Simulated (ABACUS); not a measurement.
## Geometry relaxation of Ti (part 2 of 2)

Continued. System: Ti (Im-3m, 1 atom in the cell). Method: Kohn-Sham DFT of a periodic cell, r2SCAN, SG15 ONCV 1.2 PBE, no spin polarisation (ABACUS 3.10.1); cutoff 1360.57 eV, 8×8×8 k-mesh, fermi-dirac of 0.05 eV. The structure derives from an entry of the Crystallography Open Database.

Geometry of the input (Å; fractional positions):
```
-1.6410  1.6410  1.6410
1.6410  -1.6410  1.6410
1.6410  1.6410  -1.6410
Ti 0.0000  0.0000  0.0000
```

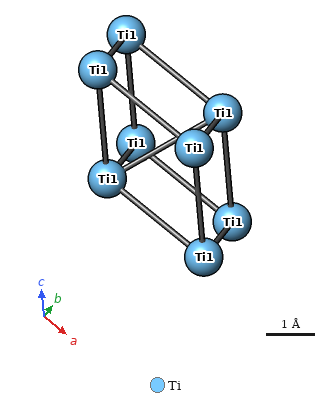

**Figure 1.** The geometry at step 1 of the log (ball-and-stick view of the cell of the calculation, seen slightly off an axis; atoms are numbered from 1 in the order of the input).

## Output, continued
```
----------------------------------------------------------
     Energy           Rydberg                 eV
----------------------------------------------------------
 E_KohnSham     -115.3410196697      -1569.2950806384
 E_Harris       -117.5862216678      -1599.8426209728
 E_Fermi        1.0044323825         13.6660036575
----------------------------------------------------------

 LCAO ALGORITHM --------------- ION=   1  ELEC=   2--------------------------------

 Density error is 0.0194869113105
----------------------------------------------------------
     Energy           Rydberg                 eV
----------------------------------------------------------
 E_KohnSham     -115.3759301479      -1569.7700620611
 E_Harris       -114.6927286606      -1560.4746289517
 E_Fermi        0.9496010571         12.9199852029
----------------------------------------------------------

 LCAO ALGORITHM --------------- ION=   1  ELEC=   3--------------------------------

 Density error is 0.00464281593629
----------------------------------------------------------
     Energy           Rydberg                 eV
----------------------------------------------------------
 E_KohnSham     -115.3815862692      -1569.8470175391
 E_Harris       -115.3814669570      -1569.8453942136
 E_Fermi        0.9639677131         13.1154535868
----------------------------------------------------------

 LCAO ALGORITHM --------------- ION=   1  ELEC=   4--------------------------------

 Density error is 0.00139979183325
----------------------------------------------------------
     Energy           Rydberg                 eV
----------------------------------------------------------
 E_KohnSham     -115.3817198295      -1569.8488347204
 E_Harris       -115.3756682831      -1569.7664992087
 E_Fermi        0.9630027469         13.1023245469
----------------------------------------------------------

 LCAO ALGORITHM --------------- ION=   1  ELEC=   5--------------------------------

 Density error is 0.000602130563097
----------------------------------------------------------
     Energy           Rydberg                 eV
----------------------------------------------------------
 E_KohnSham     -115.3817208579      -1569.8488487129
 E_Harris       -115.3899970266      -1569.9614517650
 E_Fermi        0.9632411707         13.1055684697
----------------------------------------------------------

 LCAO ALGORITHM --------------- ION=   1  ELEC=   6--------------------------------

 Density error is 6.37252096968e-05
----------------------------------------------------------
     Energy           Rydberg                 eV
----------------------------------------------------------
 E_KohnSham     -115.3817211047      -1569.8488520701
 E_Harris       -115.3821440537      -1569.8546065875
 E_Fermi        0.9631009486         13.1036606499
----------------------------------------------------------

 LCAO ALGORITHM --------------- ION=   1  ELEC=   7--------------------------------

 Density error is 7.90426990197e-06
----------------------------------------------------------
     Energy           Rydberg                 eV
----------------------------------------------------------
 E_KohnSham     -115.3817211093      -1569.8488521335
 E_Harris       -115.3819341737      -1569.8517510235
 E_Fermi        0.9631057287         13.1037256871
----------------------------------------------------------

 LCAO ALGORITHM --------------- ION=   1  ELEC=   8--------------------------------

 Density error is 3.05317199427e-06
----------------------------------------------------------
     Energy           Rydberg                 eV
----------------------------------------------------------
 E_KohnSham     -115.3817211100      -1569.8488521431
 E_Harris       -115.3816203966      -1569.8474818669
 E_Fermi        0.9630993750         13.1036392396
----------------------------------------------------------

 LCAO ALGORITHM --------------- ION=   1  ELEC=   9--------------------------------

 Density error is 1.07435925887e-06
----------------------------------------------------------
     Energy           Rydberg                 eV
----------------------------------------------------------
 E_KohnSham     -115.3817211099      -1569.8488521419
 E_Harris       -115.3816857543      -1569.8483711042
 E_Fermi        0.9631007598         13.1036580817
----------------------------------------------------------

 LCAO ALGORITHM --------------- ION=   1  ELEC=  10--------------------------------

 Density error is 3.52209127408e-08
----------------------------------------------------------
     Energy           Rydberg                 eV
----------------------------------------------------------
 E_KohnSham     -115.3817211100      -1569.8488521425
 E_KS(sigma->0) -115.3809599507      -1569.8384960387
 E_Harris       -115.3817204965      -1569.8488437957
 E_band         -12.7755233855       -173.8199129748
 E_one_elec     -39.9227591371       -543.1770041464
 E_Hartree      23.3162301791        317.2335863157
 E_xc           -14.2779006733       -194.2608046351
 E_Ewald        -84.4957691600       -1149.6239174692
 E_entropy(-TS) -0.0015223186        -0.0207122076
 E_descf        0.0000000000         0.0000000000
 E_exx          0.0000000000         0.0000000000
 E_Fermi        0.9631014877         13.1036679854
----------------------------------------------------------

 charge density convergence is achieved
 final etot is -1569.8488521 eV
 EFERMI = 13.103667985 eV

 STATE ENERGY(eV) AND OCCUPATIONS    NSPIN == 1
[... levels at 29 further k points ...]

 correction force for each atom along direction 1 is -3.65745e-15
 correction force for each atom along direction 2 is -2.96918e-14
 correction force for each atom along direction 3 is -9.18434e-14
------------------------------------------------------------------------------------------
 TOTAL-FORCE (eV/Angstrom)
------------------------------------------------------------------------------------------
                       Ti1         0.0000000000         0.0000000000         0.0000000000
------------------------------------------------------------------------------------------

----------------------------------------------------------------
 TOTAL-STRESS (KBAR)
----------------------------------------------------------------
       -29.3393667733         0.0000000000         0.0000000000
         0.0000000000       -29.3393667733         0.0000000000
         0.0000000000         0.0000000000       -29.3393667733
----------------------------------------------------------------
 TOTAL-PRESSURE: -29.339367 KBAR

 Largest gradient in force is 0.000000 eV/A.
 Threshold is 0.005000 eV/A.

 Largest gradient in stress is 29.339367 kbar.
 Threshold is 1.000000 kbar.

 Relaxation is not converged yet!
DIRECT COORDINATES
    atom                   x                   y                   z     mag                  vx                  vy                  vz
taud_Ti1            0.0000000000        0.0000000000        0.0000000000  0.0000        0.0000000000        0.0000000000        0.0000000000

                          Volume (Bohr^3) = 113.585656
                             Volume (A^3) = 16.831638

 Lattice vectors: (Cartesian coordinate: in unit of a_0)
            -1.614441           +1.614441           +1.614441
            +1.614441           -1.614441           +1.614441
            +1.614441           +1.614441           -1.614441
 Reciprocal vectors: (Cartesian coordinate: in unit of 2 pi/a_0)
            +0.000000           +0.309705           +0.309705
            +0.309705           +0.000000           +0.309705
            +0.309705           +0.309705           +0.000000

 -------------------------------------------
 STEP OF RELAXATION : 2
 -------------------------------------------

[... set-up of the moved cell ...]

 LCAO ALGORITHM --------------- ION=   2  ELEC=   1--------------------------------

 Density error is 0.003566696993
----------------------------------------------------------
     Energy           Rydberg                 eV
----------------------------------------------------------
 E_KohnSham     -115.3813102749      -1569.8432624443
 E_Harris       -115.2139369568      -1567.5660316246
 E_Fermi        1.0181207195         13.8522430367
----------------------------------------------------------

[... 6 further cycles ...]
 LCAO ALGORITHM --------------- ION=   2  ELEC=   8--------------------------------

 Density error is 0.000000014242
----------------------------------------------------------
     Energy           Rydberg                 eV
----------------------------------------------------------
 E_KohnSham     -115.3818428133      -1569.8505080016
 E_KS(sigma->0) -115.3811631282      -1569.8412604116
 E_Harris       -115.3818427710      -1569.8505074252
 E_band         -12.0225114224       -163.5746596147
 E_one_elec     -37.8722890387       -515.2789272287
 E_Hartree      22.6974645687        308.8148482875
 E_xc           -14.3198826376       -194.8319985626
 E_Ewald        -85.8857763356       -1168.5359353178
 E_entropy(-TS) -0.0013593702        -0.0184951801
 E_descf        0.0000000000         0.0000000000
 E_exx          0.0000000000         0.0000000000
 E_Fermi        1.0202092745         13.8806592862
----------------------------------------------------------

 charge density convergence is achieved
 final etot is -1569.85050800165 eV
 EFERMI = 13.88065928615 eV

 STATE ENERGY(eV) AND OCCUPATIONS    NSPIN == 1
[... levels at 29 further k points ...]

 correction force for each atom along direction 1 is -0.000000
 correction force for each atom along direction 2 is -0.000000
 correction force for each atom along direction 3 is 0.000000
------------------------------------------------------------------------------------------
 TOTAL-FORCE (eV/Angstrom)
------------------------------------------------------------------------------------------
                       Ti1         0.0000000000         0.0000000000         0.0000000000
------------------------------------------------------------------------------------------

----------------------------------------------------------------
 TOTAL-STRESS (KBAR)
----------------------------------------------------------------
        25.0805221287        -0.0000000000        -0.0000000000
        -0.0000000000        25.0805221287         0.0000000000
         0.0000000000         0.0000000000        25.0805221287
----------------------------------------------------------------
 TOTAL-PRESSURE: 25.080522 KBAR

 Largest gradient in force is 0.000000 eV/A.
 Threshold is 0.005000 eV/A.

 Largest gradient in stress is 25.080522 kbar.
 Threshold is 1.000000 kbar.

 Relaxation is not converged yet!
DIRECT COORDINATES
    atom                   x                   y                   z     mag                  vx                  vy                  vz
taud_Ti1            0.0000000000        0.0000000000        0.0000000000  0.0000        0.0000000000        0.0000000000        0.0000000000

                          Volume (Bohr^3) = 116.062445
                             Volume (A^3) = 17.198659

 Lattice vectors: (Cartesian coordinate: in unit of a_0)
            -1.626092           +1.626092           +1.626092
            +1.626092           -1.626092           +1.626092
            +1.626092           +1.626092           -1.626092
 Reciprocal vectors: (Cartesian coordinate: in unit of 2 pi/a_0)
            +0.000000           +0.307486           +0.307486
            +0.307486           +0.000000           +0.307486
            +0.307486           +0.307486           +0.000000

 -------------------------------------------
 STEP OF RELAXATION : 3
 -------------------------------------------

[... set-up of the moved cell ...]

 LCAO ALGORITHM --------------- ION=   3  ELEC=   1--------------------------------

 Density error is 0.004105915052
----------------------------------------------------------
     Energy           Rydberg                 eV
----------------------------------------------------------
 E_KohnSham     -115.3818871558      -1569.8511113118
 E_Harris       -115.5274998185      -1571.8322732257
 E_Fermi        0.9978070639         13.5758615733
----------------------------------------------------------

[... 6 further cycles ...]
 LCAO ALGORITHM --------------- ION=   3  ELEC=   8--------------------------------

 Density error is 0.000000026900
----------------------------------------------------------
     Energy           Rydberg                 eV
----------------------------------------------------------
 E_KohnSham     -115.3820495218      -1569.8533204146
 E_KS(sigma->0) -115.3813295203      -1569.8435242912
 E_Harris       -115.3820490714      -1569.8533142860
 E_band         -12.3573988783       -168.1310372037
 E_one_elec     -38.7790319041       -527.6157968190
 E_Hartree      22.9700239475        312.5232088821
 E_xc           -14.3011615264       -194.5772847776
 E_Ewald        -85.2704400357       -1160.1638554534
 E_entropy(-TS) -0.0014400031        -0.0195922468
 E_descf        0.0000000000         0.0000000000
 E_exx          0.0000000000         0.0000000000
 E_Fermi        0.9947951789         13.5348827766
----------------------------------------------------------

 charge density convergence is achieved
 final etot is -1569.85332041457 eV
 EFERMI = 13.53488277664 eV

 STATE ENERGY(eV) AND OCCUPATIONS    NSPIN == 1
 1/29 kpoint (Cartesian) = 0.00000 0.00000 0.00000 (485 pws)
       1     -45.827993       0.003906
       2     -20.471282       0.003906
       3     -20.471282       0.003906
       4     -20.471282       0.003906
       5       6.998791       0.003906
       6      14.740462       0.000000
       7      14.740462       0.000000
       8      14.740462       0.000000
       9      16.585618       0.000000
      10      16.585618       0.000000

 2/29 kpoint (Cartesian) = 0.03844 -0.03844 0.00000 (497 pws)
       1     -45.808209       0.046875
       2     -20.578202       0.046875
       3     -20.503504       0.046875
       4     -20.472086       0.046875
       5       7.553130       0.046875
       6      14.484609       0.000000
       7      14.620268       0.000000
       8      15.141301       0.000000
       9      16.339433       0.000000
      10      16.608031       0.000000

 3/29 kpoint (Cartesian) = 0.07687 -0.07687 0.00000 (499 pws)
       1     -45.760086       0.046875
       2     -20.830680       0.046875
       3     -20.580886       0.046875
       4     -20.473978       0.046875
       5       9.002071       0.046875
       6      13.918523       0.000022
       7      14.061767       0.000001
       8      16.218476       0.000000
       9      16.281496       0.000000
      10      16.692008       0.000000

 4/29 kpoint (Cartesian) = 0.11531 -0.11531 0.00000 (505 pws)
       1     -45.711565       0.046875
       2     -21.075754       0.046875
       3     -20.657513       0.046875
       4     -20.476007       0.046875
       5      10.477170       0.046875
       6      13.411102       0.043238
       7      13.886660       0.000041
       8      16.518636       0.000000
       9      16.859465       0.000000
      10      17.538361       0.000000

 5/29 kpoint (Cartesian) = 0.15374 0.15374 0.30749 (478 pws)
       1     -45.691437       0.023438
       2     -21.175168       0.023438
       3     -20.688966       0.023438
       4     -20.476902       0.023438
       5      10.883835       0.023438
       6      13.214968       0.023399
       7      14.424388       0.000000
       8      16.585117       0.000000
       9      16.962327       0.000000
      10      18.201787       0.000000

 6/29 kpoint (Cartesian) = 0.07687 -0.03844 -0.03844 (496 pws)
       1     -45.774213       0.093750
       2     -20.750527       0.093750
       3     -20.542289       0.093750
       4     -20.496691       0.093750
       5       8.569690       0.093750
       6      14.142669       0.000000
       7      14.147664       0.000000
       8      15.947542       0.000000
       9      16.092632       0.000000
      10      16.755475       0.000000

[... levels at 23 further k points ...]

 correction force for each atom along direction 1 is -0.000000
 correction force for each atom along direction 2 is -0.000000
 correction force for each atom along direction 3 is -0.000000
------------------------------------------------------------------------------------------
 TOTAL-FORCE (eV/Angstrom)
------------------------------------------------------------------------------------------
                       Ti1         0.0000000000         0.0000000000         0.0000000000
------------------------------------------------------------------------------------------

----------------------------------------------------------------
 TOTAL-STRESS (KBAR)
----------------------------------------------------------------
        -0.1596376082         0.0000000000         0.0000000000
         0.0000000000        -0.1596376082         0.0000000000
         0.0000000000        -0.0000000000        -0.1596376082
----------------------------------------------------------------
 TOTAL-PRESSURE: -0.159638 KBAR

 Largest gradient in force is 0.000000 eV/A.
 Threshold is 0.005000 eV/A.

 Largest gradient in stress is 0.159638 kbar.
 Threshold is 1.000000 kbar.

 Relaxation is converged!

 --------------------------------------------
 !FINAL_ETOT_IS -1569.8533204145749096 eV
 --------------------------------------------
```

## Trajectory as extended XYZ (Å, eV, eV/Å), 3 frames, from step=0 to step=2
```
1
Lattice="-1.6410 1.6410 1.6410 1.6410 -1.6410 1.6410 1.6410 1.6410 -1.6410" Properties=species:S:1:pos:R:3:forces:R:3 step=0 energy=-1569.84885 pressure_GPa=-2.93
Ti    0.0000    0.0000    0.0000    0.0000   0.0000   0.0000
1
Lattice="-1.6144 1.6144 1.6144 1.6144 -1.6144 1.6144 1.6144 1.6144 -1.6144" Properties=species:S:1:pos:R:3:forces:R:3 step=1 energy=-1569.85051 pressure_GPa=2.51
Ti    0.0000    0.0000    0.0000    0.0000   0.0000   0.0000
1
Lattice="-1.6261 1.6261 1.6261 1.6261 -1.6261 1.6261 1.6261 1.6261 -1.6261" Properties=species:S:1:pos:R:3:forces:R:3 step=2 energy=-1569.85332 pressure_GPa=-0.02
Ti    0.0000    0.0000    0.0000    0.0000   0.0000   0.0000
```

## Summary

| quantity | value |
| --- | --- |
| outcome | converged |
| space group (tolerance 0.01 Å) | Im-3m (229) |
| electrons treated | 12 |
| free energy | −1569.8533 eV |
| Fermi energy | 13.535 eV |
| pressure | −0.02 GPa |
| final volume | 17.20 Å³ |
| largest force (length of the vector) at the end | under 0.001 eV/Å |
| final cell | a = 2.816 Å, b = 2.816 Å, c = 2.816 Å, α = 109.47°, β = 109.47°, γ = 109.47° |

## Notes

Points of doubt noted for this run: home made orbitals.

Hardware: 4 MPI ranks of Intel Xeon Platinum 8488C (Sapphire Rapids). The host was shared with other jobs.
